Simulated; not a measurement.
**Run report: NaIn, geometry relaxation**

NaIn (4 atoms in the cell), computed with DFT PBE, scalar-relativistic, plane waves, PAW, no spin polarisation.

The structure derives from an entry of the Crystallography Open Database. It belongs to a series of runs on one base structure; here: Li replaced by Na, relaxed. Figures and captions count atoms from 1; the log counts them from 0 in places.

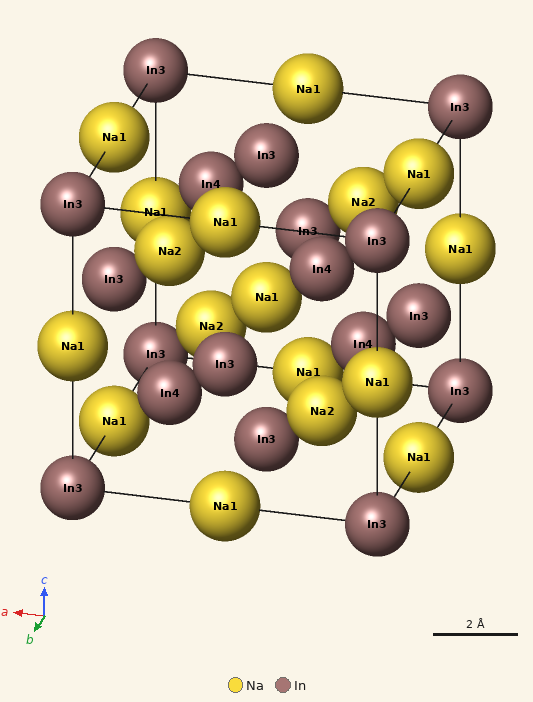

Fig. 1: The structure as given in the input (spheres-only view of the cell 4 times as large as that of the calculation, set on its symmetry axes, seen at an oblique angle; atoms are numbered from 1 in the order of the input).

## Input
```yaml
crystal:
  lattice:
    - [0.0, 3.7876781447, 3.7876781447]
    - [3.7876781447, 0.0, 3.7876781447]
    - [3.7876781447, 3.7876781447, 0.0]
  atoms:
    - { symbol: Na, position: [0.5, 0.5, 0.5] }
    - { symbol: Na, position: [0.75, 0.75, 0.75] }
    - { symbol: In, position: [0.0, 0.0, 0.0] }
    - { symbol: In, position: [0.25, 0.25, 0.25] }
basis:
  ecutwfc: 420
kpoints:
  mp_grid: { grid: [8, 8, 8] }
hamiltonian:
  xc: pbe
scf:
  occupations: { method: gaussian, width: 0.1 }
output:
  forces: true
  stress: true
  eigenvalues: true
  write_density: true
  write_potential: true
  elf: true
  volumetric_format: npy
relax:
  adjacent_minimum: "off"
  f_tol: 0.025
  max_steps: 70
  cell: { stress_tol: 0.12 }
```

Machine: 2 threads of Arm Neoverse V2, 24 GiB of memory available, shared host.

Launched with:
```bash
dft run input.yaml --threads 2 --pin off --max-ram 5120MiB --backend cpu --events-out ev --progress --plain --runs-dir out
```

## Output
```
Engine: dft, aarch64-unknown-linux-gnu
Pseudopotentials: kind: paw
Pseudopotential: Na, paw, valence charge 9, recommended cutoff 420 eV (normal), Na.paw
Pseudopotential: In, paw, valence charge 13, recommended cutoff 420 eV (normal), In.paw
Functional definition: PBE
  parameter kappa = 0.804
  parameter beta = 0.06672455060314922
  exchange = pbe_x(kappa = kappa, mu = beta*pi^2/3)
  correlation = pbe_c(beta = beta)
Crystal: 4 atoms, lattice volume = 108.680 Å³
Basis set: ecut = 420 eV, 2109 PW (Γ), exchange–correlation on 72×72×72 points (8 copies of the dense FFT grid, shifted against one another)
Bands: 27, of which v1, the nominal top of the filled ones, is band 22 counted from 1 (21 counted from 0)
Symmetry: 48 space group operations
Space group: Fd-3m (ITA 227), of the structure as read, at distance tolerance 4.8e-5 Å
k-points: 29 of 512
Non-local potential: Na, projectors of the file, l = 0: 3, l = 1: 2, l = 2: 1
Non-local potential: In, projectors of the file, l = 0: 2, l = 1: 2, l = 2: 2, l = 3: 2
PAW form: soft (Blöchl's): semilocal exchange-correlation on the pseudo side does not see the compensation charge
PAW one-centre angular grid: Na, 110 points (default); XC on 64 Gauss nodes
PAW one-centre angular grid: In, 590 points (default); XC on 64 Gauss nodes
Initial density: superposition of atomic densities (neutral atoms: chi_scale 0, normalization atom), corrected by the library's trained network
Initial wavefunctions: pseudopotential atomic-orbital guess
Functional: x = pbe(κ = 0.804, μ = 0.2195149727645171), c = pbe(β = 0.06672455060314922)
SCF iter   1: F=—  HF=-14169.137115 eV  |F-HF|=—  |Δ(HF+E_count)|=         —  Δρ=9.53e-4  dr2=1.21e-3  ethr=1.77e-3  ⟨swp⟩=6.0  Hψ=3269  notcnv=0
preconditioner: auto → Resta (q_TF=auto, 2.347 Å⁻¹)  ε∞=2.8  [insulator: Δε(μ)=0.142 eV  Ē_g=14.015 eV  σ=0.100 eV  W_gap=0.52  n_scr=26 (ndim 8)  ℏωp=18.8 eV  f_vac=0.000  D(μ)=1.57/eV (n_scr^D=8)  ε∞_Penn≈2.8]
SCF iter   2: F=—  HF=-14169.134786 eV  |F-HF|=—  |Δ(HF+E_count)|=   2.33e-3  Δρ=7.19e-4  dr2=4.17e-4  ethr=2.74e-6  ⟨swp⟩=2.0  Hψ=1637  notcnv=0
SCF iter   3: F=—  HF=-14169.134826 eV  |F-HF|=—  |Δ(HF+E_count)|=   3.94e-5  Δρ=3.36e-4  dr2=1.16e-4  ethr=9.47e-7  ⟨swp⟩=1.0  Hψ=768  notcnv=0
SCF iter   4: F=—  HF=-14169.134842 eV  |F-HF|=—  |Δ(HF+E_count)|=   1.59e-5  Δρ=6.64e-5  dr2=3.41e-6  ethr=2.63e-7  ⟨swp⟩=2.0  Hψ=885  notcnv=0
SCF iter   5: F=—  HF=-14169.134871 eV  |F-HF|=—  |Δ(HF+E_count)|=   2.94e-5  Δρ=2.33e-5  dr2=4.07e-7  ethr=7.75e-9  ⟨swp⟩=2.9  Hψ=1675  notcnv=0
SCF iter   6: F=-14169.134871 eV  HF=-14169.134871 eV  |F-HF|=2.84e-9  |Δ(HF+E_count)|=   1.32e-7  Δρ=2.42e-6  dr2=4.90e-9  ethr=2.27e-10  ⟨swp⟩=10.3  Hψ=5207  notcnv=0
SCF 1 converged in 6 iterations: F = -14169.134871 eV  dr2 = 4.90e-9
  greatest PAW one-centre occupation: 0.999 electrons in one spin orbital (limit 2), on the Na atom at site 1 (counted from 0), in its partial waves of l = 0
relax step   1: F+E_penalty+E_count = -14169.13487087 eV  Δ(F+E_penalty+E_count) = +0.000e0 eV  max|allowed force component| = 1.388e-17 eV/Å  Δτ_max = 0.0000 Å  P = -0.877 GPa  Ω = 108.680 Å³  (6 SCF iters, dr2 threshold 1.00e-7 eV, accepted)
Crystal: 4 atoms, lattice volume = 106.293 Å³
Basis set: ecut = 420 eV, 2085 PW (Γ), exchange–correlation on 72×72×72 points (8 copies of the dense FFT grid, shifted against one another)
Initial density: handed on by an earlier stage of this run
Initial wavefunctions: those handed on with the density
iter 1 solved again at ethr=1.07e-6 eV; its pass at ethr=3.10e-3 eV (dr2=4.70e-4 eV) is discarded
SCF iter   1: F=—  HF=-14169.145233 eV  |F-HF|=—  |Δ(HF+E_count)|=         —  Δρ=6.01e-4  dr2=4.98e-4  ethr=1.07e-6  ⟨swp⟩=2.0  Hψ=4480  notcnv=0
preconditioner: auto → Kerker (q_TF=auto, 2.355 Å⁻¹)  [metal: Δε(μ)=0.042 eV  Ē_g=14.054 eV  σ=0.100 eV  W_gap=0.23  n_scr=14 (ndim 8)  ℏωp=19.1 eV  f_vac=0.000  D(μ)=1.49/eV (n_scr^D=8)]
SCF iter   2: F=—  HF=-14169.145122 eV  |F-HF|=—  |Δ(HF+E_count)|=   1.11e-4  Δρ=3.80e-4  dr2=1.65e-4  ethr=1.07e-6  ⟨swp⟩=2.1  Hψ=1192  notcnv=0
SCF iter   3: F=—  HF=-14169.145125 eV  |F-HF|=—  |Δ(HF+E_count)|=   2.43e-6  Δρ=1.00e-4  dr2=1.14e-5  ethr=3.74e-7  ⟨swp⟩=2.5  Hψ=1050  notcnv=0
SCF iter   4: F=—  HF=-14169.145127 eV  |F-HF|=—  |Δ(HF+E_count)|=   2.00e-6  Δρ=2.10e-5  dr2=7.21e-7  ethr=2.58e-8  ⟨swp⟩=2.4  Hψ=1237  notcnv=0
SCF iter   5: F=-14169.145127 eV  HF=-14169.145127 eV  |F-HF|=1.11e-7  |Δ(HF+E_count)|=   2.18e-7  Δρ=1.03e-5  dr2=1.73e-7  ethr=9.09e-10  ⟨swp⟩=9.7  Hψ=5589  notcnv=0
SCF 2 converged in 5 iterations: F = -14169.145127 eV  dr2 = 1.73e-7
relax step   2: F+E_penalty+E_count = -14169.14512666 eV  Δ(F+E_penalty+E_count) = -1.026e-2 eV  max|allowed force component| = 6.910e-17 eV/Å  Δτ_max = 0.0000 Å  P = -0.449 GPa  Ω = 106.293 Å³  energy of the carried Pulay correction = +3.025e-4 eV  (5 SCF iters, dr2 threshold 4.00e-7 eV, accepted)
Crystal: 4 atoms, lattice volume = 103.897 Å³
iter 1 solved again at ethr=1.14e-6 eV; its pass at ethr=3.10e-3 eV (dr2=5.03e-4 eV) is discarded
SCF iter   1: F=—  HF=-14169.148683 eV  |F-HF|=—  |Δ(HF+E_count)|=         —  Δρ=6.36e-4  dr2=5.29e-4  ethr=1.14e-6  ⟨swp⟩=2.0  Hψ=4518  notcnv=0
preconditioner: auto → Kerker (q_TF=auto, 2.364 Å⁻¹)  [metal: Δε(μ)=0.071 eV  Ē_g=14.123 eV  σ=0.100 eV  W_gap=0.38  n_scr=14 (ndim 8)  ℏωp=19.3 eV  f_vac=0.000  D(μ)=1.38/eV (n_scr^D=8)]
SCF iter   2: F=—  HF=-14169.148567 eV  |F-HF|=—  |Δ(HF+E_count)|=   1.16e-4  Δρ=4.01e-4  dr2=1.74e-4  ethr=1.14e-6  ⟨swp⟩=2.0  Hψ=1192  notcnv=0
SCF iter   3: F=—  HF=-14169.148565 eV  |F-HF|=—  |Δ(HF+E_count)|=   1.64e-6  Δρ=1.07e-4  dr2=1.22e-5  ethr=3.96e-7  ⟨swp⟩=2.6  Hψ=1070  notcnv=0
SCF iter   4: F=—  HF=-14169.148567 eV  |F-HF|=—  |Δ(HF+E_count)|=   2.31e-6  Δρ=2.19e-5  dr2=8.05e-7  ethr=2.77e-8  ⟨swp⟩=2.5  Hψ=1262  notcnv=0
SCF iter   5: F=-14169.148568 eV  HF=-14169.148568 eV  |F-HF|=1.26e-7  |Δ(HF+E_count)|=   2.00e-7  Δρ=1.08e-5  dr2=1.90e-7  ethr=9.09e-10  ⟨swp⟩=9.7  Hψ=5608  notcnv=0
SCF 3 converged in 5 iterations: F = -14169.148568 eV  dr2 = 1.90e-7
relax step   3: F+E_penalty+E_count = -14169.14856750 eV  Δ(F+E_penalty+E_count) = -3.441e-3 eV  max|allowed force component| = 5.031e-17 eV/Å  Δτ_max = 0.0000 Å  P = +0.041 GPa  Ω = 103.897 Å³  energy of the carried Pulay correction = +6.130e-4 eV  (5 SCF iters, dr2 threshold 4.00e-7 eV, accepted)
Initial wavefunctions: pseudopotential atomic-orbital guess (no wavefunctions were taken with the density)
iter 1 solved again at ethr=2.07e-7 eV; its pass at ethr=3.10e-3 eV (dr2=9.10e-5 eV) is discarded
SCF iter   1: F=—  HF=-14169.147901 eV  |F-HF|=—  |Δ(HF+E_count)|=         —  Δρ=6.49e-5  dr2=1.01e-6  ethr=2.07e-7  ⟨swp⟩=2.8  Hψ=5158  notcnv=0
preconditioner: auto → Kerker (q_TF=auto, 2.364 Å⁻¹)  [metal: Δε(μ)=0.077 eV  Ē_g=14.143 eV  σ=0.100 eV  W_gap=0.41  n_scr=14 (ndim 8)  ℏωp=19.3 eV  f_vac=0.000  D(μ)=1.35/eV (n_scr^D=8)]
SCF iter   2: F=—  HF=-14169.147920 eV  |F-HF|=—  |Δ(HF+E_count)|=   1.87e-5  Δρ=3.10e-5  dr2=2.37e-7  ethr=2.30e-9  ⟨swp⟩=2.1  Hψ=1252  notcnv=0
SCF iter   3: F=—  HF=-14169.147920 eV  |F-HF|=—  |Δ(HF+E_count)|=   1.13e-7  Δρ=7.07e-6  dr2=4.07e-8  ethr=5.39e-10  ⟨swp⟩=2.0  Hψ=1158  notcnv=0
SCF iter   4: F=—  HF=-14169.147920 eV  |F-HF|=—  |Δ(HF+E_count)|=   2.98e-9  Δρ=1.43e-6  dr2=4.95e-9  ethr=9.25e-11  ⟨swp⟩=2.1  Hψ=921  notcnv=0
SCF iter   5: F=-14169.147920 eV  HF=-14169.147920 eV  |F-HF|=1.13e-10  |Δ(HF+E_count)|=   1.06e-9  Δρ=3.75e-7  dr2=2.06e-10  ethr=1.00e-12  ⟨swp⟩=5.1  Hψ=4002  notcnv=0
SCF 4 converged in 5 iterations: F = -14169.147920 eV  dr2 = 2.06e-10
relax step   4: F+E_penalty+E_count = -14169.14791976 eV  Δ(F+E_penalty+E_count) = +6.477e-4 eV  max|allowed force component| = 4.944e-17 eV/Å  Δτ_max = 0.0000 Å  P = +0.043 GPa  Ω = 103.897 Å³  stress off target by 4.30e-2 GPa  SCF on the basis re-selected at this cell (its energy is not comparable with the rows above)  (5 SCF iters)
```

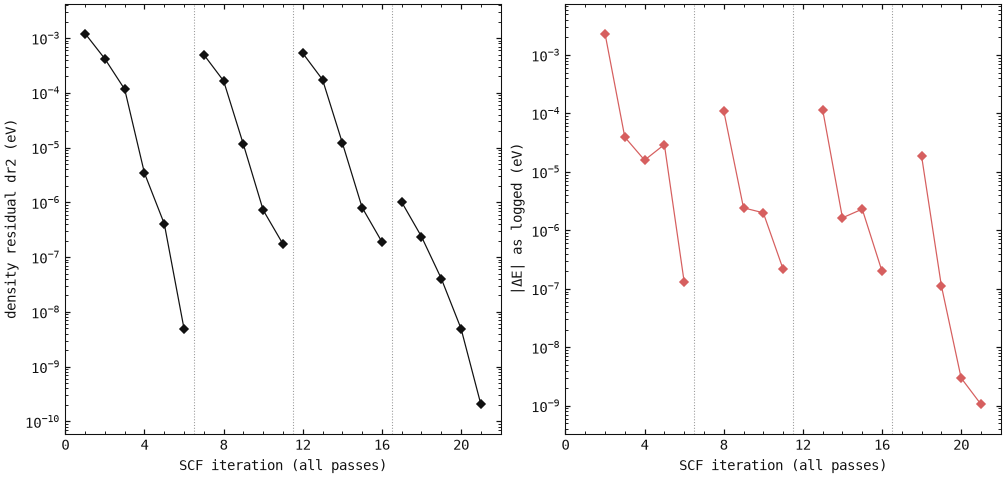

Fig. 2: Convergence of the self-consistent field: density residual dr2 and size of the energy change against the SCF iteration. The dotted lines part the SCF passes of the relaxation: geometry steps, rejected trials and re-solves on a re-selected basis. The passes take 6, 5, 5 and 5 iterations.

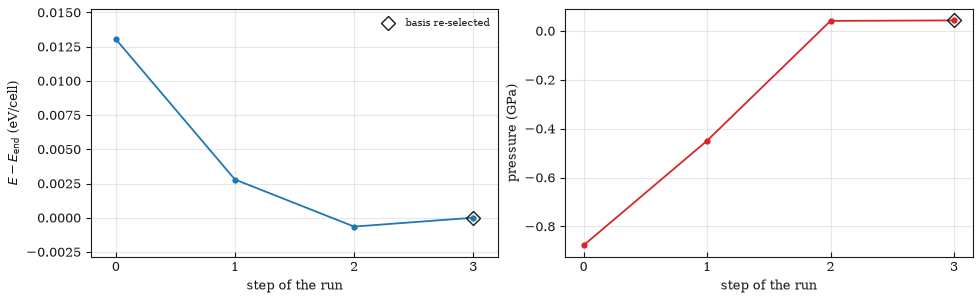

Fig. 3: Progress of the relaxation, step by step (the first geometry is step 0 here and step 1 in the log).

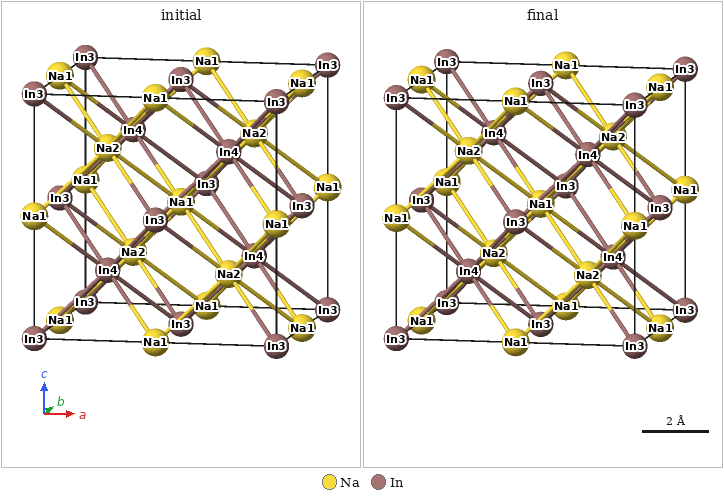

Fig. 4: Before (left) and after (right) the relaxation, at one scale (ball-and-stick view of the cell 4 times as large as that of the calculation, set on its symmetry axes, seen slightly off an axis). Over 2 geometry steps the energy falls by 13.7 meV per cell of the calculation. All forces vanish by symmetry, so only the cell relaxes. Pressure: −0.88 GPa at the start and 0.04 GPa at the end. No atom moves by more than 0.005 Å relative to the cell. The volume changes by −4.4 %, with a = b = c 7.575 → 7.463 Å (−1.5 %). Among the contacts that change: Na1–Na2 3.280 → 3.231 Å, In3–In4 3.280 → 3.231 Å, Na1–In4 3.280 → 3.231 Å. The space group stays Fd-3m (No. 227). A last SCF at the same geometry on a re-selected plane-wave basis shifts the energy by +0.6 meV per cell of the calculation. (Atoms are counted from 1 in the order of the input.)

```
basis re-selected at this cell: Δ(F+E_penalty+E_count) = +6.477e-4 eV, ΔP = +0.002 GPa vs the last step (what re-selecting the basis moved, of the pressure what is left beyond the Pulay correction that the steps carried, after the strain that the cell walked since its last selection, with what the two solves' SCF thresholds leave and, on support functions, any second-order correction that the steps lacked; it is no measure of the basis error at this ecutwfc). This SCF's stress stands 4.30e-2 GPa from its target on what of the cell is left free (relax.cell.stress_tol is 1.20e-1 GPa) and its largest allowed force component is 4.94e-17 eV/Å (relax.f_tol is 2.50e-2 eV/Å): within both
SCF converged after 5 iterations
Free energy (F): -14169.147920 eV
Harris-Foulkes:  -14169.147920 eV  (|F-HF|=1.13e-10)
Internal energy: -14169.141155 eV  (E = F + TS)
E sigma→0 (E₀):  -14169.144538 eV
Entropy (-TS):   -0.006764 eV (-1.691 meV/atom)
Fermi energy:    6.888288 eV
--- Per-component energies (eV) ---
  E_band       = -523.950828
  E_kinetic    = 725.138893
  E_local      = -4893.055696  (includes V_loc(G=0)·N_el)
  E_nonlocal   = 961.940076
  E_hartree    = 1830.881025
  E_xc         = -509.283864
  E_vxc        = -299.503118  (∫ρ·V_xc dr)
  E_paw        = -8832.059405  (= ΣΔE_a)
  E_vpaw       = -680.233124  (= ΣTr[D̂ρ^β])
  E_aug_tail   = 0.000004  (compensation charges beyond the density's cutoff)
  E_ewald      = -3452.702187
  E_smearing   = -0.006764  (= −TS)
  E_closure    = -0.000000  (closes the sum)
  Σ components = -14169.147920   (vs F -14169.147920, Δ=0.00e0)
--- Forces (eV/Å), atoms counted from 1 ---
  atom   1  Na     0.00000000     0.00000000     0.00000000
  atom   2  Na    -0.00000000    -0.00000000    -0.00000000
  atom   3  In     0.00000000     0.00000000     0.00000000
  atom   4  In    -0.00000000    -0.00000000    -0.00000000
  max |Σ_I F_I| component: 1.73e-17 eV/Å
--- Stress (GPa, compression-positive) ---
        0.043038      -0.000000       0.000000
        0.000000       0.043038       0.000000
       -0.000000      -0.000000       0.043038
  P = ⅓ Tr σ = 0.0430 GPa (0.430 kbar)
--- Band table (eV; the first three rows and the last of 29) ---
  k-point 0: bands = ["-46.0885", "-46.0795", "-18.0290", "-18.0290", "-18.0290", "-17.9896", "-17.9896", "-17.9896", "-7.7091", "-7.7091", "-7.7091", "-7.6849", "-7.6849", "-7.5035", "-7.5035", "-7.5035", "-7.4874", "-7.4874", "-0.8849", "6.0693", "7.5487", "7.5487", "7.5487", "8.3557", "8.3557", "8.3557", "9.7672"]
  k-point 1: bands = ["-46.0882", "-46.0797", "-18.0298", "-18.0298", "-18.0290", "-17.9898", "-17.9889", "-17.9889", "-7.7172", "-7.7172", "-7.7077", "-7.6741", "-7.6741", "-7.5123", "-7.5123", "-7.5057", "-7.4801", "-7.4801", "-0.7659", "5.2893", "7.1739", "7.2322", "7.2322", "8.7289", "8.7289", "9.0223", "10.5861"]
  k-point 2: bands = ["-46.0875", "-46.0804", "-18.0315", "-18.0315", "-18.0291", "-17.9903", "-17.9872", "-17.9872", "-7.7263", "-7.7263", "-7.7040", "-7.6590", "-7.6590", "-7.5232", "-7.5232", "-7.5112", "-7.4720", "-7.4720", "-0.4198", "3.9640", "6.7447", "6.8329", "6.8329", "9.0456", "9.0456", "10.1679", "10.8600"]
  k-point 28: bands = ["-46.0840", "-46.0840", "-18.0387", "-18.0387", "-18.0098", "-18.0098", "-17.9807", "-17.9807", "-7.7534", "-7.7534", "-7.6335", "-7.6335", "-7.5912", "-7.5912", "-7.5618", "-7.5618", "-7.4439", "-7.4439", "1.5685", "1.5685", "4.5853", "4.5853", "9.0832", "9.0832", "9.6160", "9.6160", "13.8184"]
--- Relaxed structure (3 steps of the walk, 3 accepted, 1 SCFs on fresh bases) ---
  F+E_penalty+E_count = -14169.14791976 eV   max|allowed force component| = 4.944e-17 eV/Å   (the final SCF, on the basis selected at the relaxed cell)
  cell:  # Å, volume = 103.8972 Å³
    - [7.388289447698606e-34, 3.7312812649680884, 3.7312812649680884]
    - [3.7312812649680884, 1.3375351586350924e-33, 3.7312812649680884]
    - [3.7312812649680884, 3.7312812649680884, 1.082766556990313e-33]
  atoms:
    - { symbol: Na, position: [0.5, 0.5, 0.5] }
    - { symbol: Na, position: [0.7500000000000001, 0.7500000000000001, 0.7500000000000001] }
    - { symbol: In, position: [3.877102347384324e-34, -3.1143936888824897e-34, -3.3474435567580504e-34] }
    - { symbol: In, position: [0.25, 0.25, 0.25] }
```

## Trajectory as extended XYZ (Å, eV, eV/Å), 4 frames, from step=1 to step=4
```
4
Lattice="0.0000 3.7877 3.7877 3.7877 0.0000 3.7877 3.7877 3.7877 0.0000" Properties=species:S:1:pos:R:3:forces:R:3 step=1 energy=-14169.13487 pressure_GPa=-0.88
Na    3.7877    3.7877    3.7877    0.0000   0.0000   0.0000
Na    5.6815    5.6815    5.6815    0.0000   0.0000   0.0000
In    0.0000    0.0000    0.0000    0.0000   0.0000   0.0000
In    1.8938    1.8938    1.8938    0.0000   0.0000   0.0000
4
Lattice="0.0000 3.7597 3.7597 3.7597 0.0000 3.7597 3.7597 3.7597 0.0000" Properties=species:S:1:pos:R:3:forces:R:3 step=2 energy=-14169.14513 pressure_GPa=-0.45
Na    3.7597    3.7597    3.7597    0.0000   0.0000   0.0000
Na    5.6396    5.6396    5.6396    0.0000   0.0000   0.0000
In    0.0000    0.0000    0.0000    0.0000   0.0000   0.0000
In    1.8799    1.8799    1.8799    0.0000   0.0000   0.0000
4
Lattice="0.0000 3.7313 3.7313 3.7313 0.0000 3.7313 3.7313 3.7313 0.0000" Properties=species:S:1:pos:R:3:forces:R:3 step=3 energy=-14169.14857 pressure_GPa=0.04
Na    3.7313    3.7313    3.7313    0.0000   0.0000   0.0000
Na    5.5969    5.5969    5.5969    0.0000   0.0000   0.0000
In    0.0000    0.0000    0.0000    0.0000   0.0000   0.0000
In    1.8656    1.8656    1.8656    0.0000   0.0000   0.0000
4
Lattice="0.0000 3.7313 3.7313 3.7313 0.0000 3.7313 3.7313 3.7313 0.0000" Properties=species:S:1:pos:R:3:forces:R:3 step=4 energy=-14169.14792 pressure_GPa=0.04
Na    3.7313    3.7313    3.7313    0.0000   0.0000   0.0000
Na    5.5969    5.5969    5.5969    0.0000   0.0000   0.0000
In    0.0000    0.0000    0.0000    0.0000   0.0000   0.0000
In    1.8656    1.8656    1.8656    0.0000   0.0000   0.0000
```

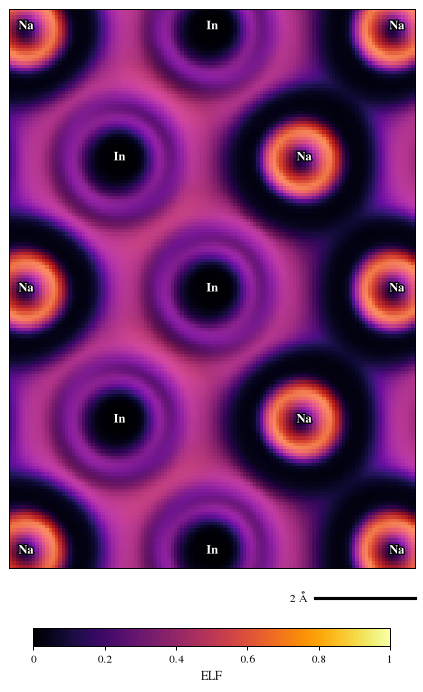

Fig. 5: Electron localisation function on the (011) plane of the conventional cell. The section cuts through Na and In sites. Na–In (3.23 Å): the ELF is about 0.35 at the midpoint; no shared electron pair. Na–Na (3.23 Å): the ELF is about 0.05 at the midpoint; no shared electron pair. In–In (3.23 Å): the ELF is about 0.45 at the midpoint (no localised pair between them). The strong features right at Na lie inside the PAW spheres (semicore, d or f shells) and say nothing about bonding. In a PAW calculation such maps are meaningful between the atoms, not at the nuclei.

## Key numbers

```csv
quantity,value
outcome,converged
space group (tolerance 0.01 Å),Fd-3m (227)
electrons treated,44
free energy,−14169.1479 eV
Fermi energy,6.888 eV
gap on the k-point mesh,none (metallic)
pressure,0.04 GPa
final volume,103.90 Å³
largest force (length of the vector) at the end,under 0.001 eV/Å
final cell,"a = 5.277 Å, b = 5.277 Å, c = 5.277 Å, α = 60.00°, β = 60.00°, γ = 60.00°"
wall time,8 s (CPU time 16 s)
peak memory,0.41 GiB
```
